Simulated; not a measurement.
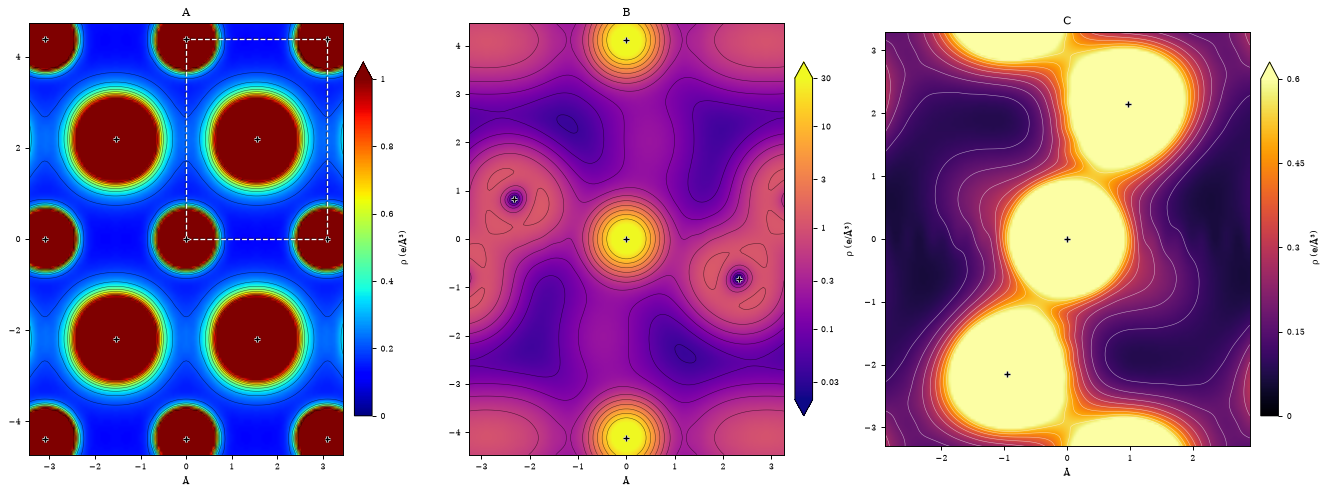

The valence pseudo-density of 3 systems, each on a plane through atoms (crosses mark nuclei in the plane).

Method: DFT PBE, scalar-relativistic, plane waves, PAW.

System 1: CoAs2, the (001) plane of the conventional cell. Space group Pnnm; a structure from a database of computed crystals, not necessarily the ambient phase; computed without spin polarisation.

```xyz
6
Lattice="5.1134 0.0000 0.0000 0.0000 5.8997 0.0000 0.0000 0.0000 3.1177" Properties=species:S:1:pos:R:3 pbc="T T T"
Co    2.5567    2.9498    1.5588
Co    0.0000    0.0000    0.0000
As    3.5188    0.8028    1.5588
As    1.5947    5.0969    1.5588
As    0.9620    2.1470    0.0000
As    4.1514    3.7527    0.0000
```

System 2: CuS2, the (110) plane of the conventional cell. Space group Pa-3; computed without spin polarisation.

```xyz
12
Lattice="5.8203 0.0000 0.0000 0.0000 5.8203 0.0000 0.0000 0.0000 5.8203" Properties=species:S:1:pos:R:3 pbc="T T T"
Cu    0.0000    0.0000    0.0000
Cu    2.9101    0.0000    2.9101
Cu    2.9101    2.9101    0.0000
Cu    0.0000    2.9101    2.9101
S     2.3204    2.3204    2.3204
S     0.5897    3.4998    5.2305
S     5.2305    0.5897    3.4998
S     3.4998    5.2305    0.5897
S     3.4998    3.4998    3.4998
S     5.2305    2.3204    0.5897
S     0.5897    5.2305    2.3204
S     2.3204    0.5897    5.2305
```

System 3: MgRh, the (110) plane of the conventional cell. Space group Pm-3m; computed pressure about 3 GPa in this cell; computed without spin polarisation.

```
Mg Rh
1.0
     3.09920    0.00000    0.00000
     0.00000    3.09920    0.00000
     0.00000    0.00000    3.09920
Mg Rh
1 1
Direct
  0.00000 0.00000 0.00000
  0.50000 0.50000 0.50000
```

Which map belongs to which system?

Panel A is system 3, MgRh: the plane holds Mg and Rh. Mg–Rh (2.68 Å): ρ is about 0.25 e/Å³ halfway. Panel B is system 2, CuS2: the plane holds Cu and S. Cu–S (2.47 Å): ρ at the midpoint is about 0.4 e/Å³. Panel C is system 1, CoAs2: the plane holds Co and As. Co–As (2.35 Å): ρ at the midpoint is about 0.54 e/Å³.

Wall time of the runs: PBE single point (2 atoms), 7.4 s on one thread; PBE cell relaxation (2 runs, 6 to 12 atoms), 52 s to 2.8 min each on 4 to 8 threads. The processor wasn't recorded. Launch command of the longest: `dft run input.yaml --threads 4 --pin off --max-ram 10240MiB --backend cpu --events-out ev --progress --plain --runs-dir out`. The times give a sense of scale, and aren't a controlled comparison. The program was a development build.
